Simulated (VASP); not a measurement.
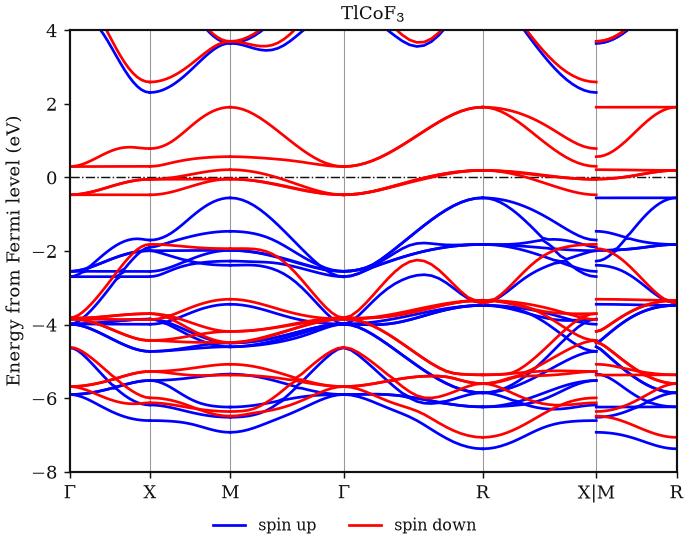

Band structure. Energies are counted from the Fermi level.

### Which Bravais lattice do the labels of the path belong to?

A simple cubic lattice: the path Γ–X–M–Γ–R–X|M–R runs through the special points of its Brillouin zone.

Calculation on cubic perovskite-type TlCoF₃, space group Pm-3m (No. 221), 5 atoms in the cell; cubic a = 4.200 Å.

Computed with VASP 6.6.1: LDA, VASP PAW LDA potentials, release 64 (Tl_d, Co, F), collinear spin, ferromagnetic start, no spin-orbit coupling, 6×6×6 k mesh, 520 eV cutoff, Fermi-Dirac smearing of 0.05 eV.

### What kind of electronic state is this?

A half-metal: spin-down bands cross the Fermi level, while the spin-up bands leave a gap of 2.86 eV along the path around it. The cell's moment is 3.0 μB, a whole number as a half-metal requires.

The run ends ferromagnetic, with 3.00 μB a cell. A cell with one magnetic atom can't hold antiferromagnetic order, which such compounds often take. Semilocal functionals often make such compounds metallic where correlation or magnetic order opens a gap, which also shifts bond lengths. Spin-orbit coupling is left out, which matters for Tl. The cell is at −10 GPa in this functional. The cell comes from a database of computed structures, and whether it is the stable form of this composition wasn't checked.

Run time: the LDA band structure behind this (5 atoms in its input) needed 4.2 min (wall time) on one MPI rank of Intel Xeon Platinum 8375C (Ice Lake). Command: `mpirun -np 1 vasp_std > vasp.out`. The host was shared, so the time is rough.
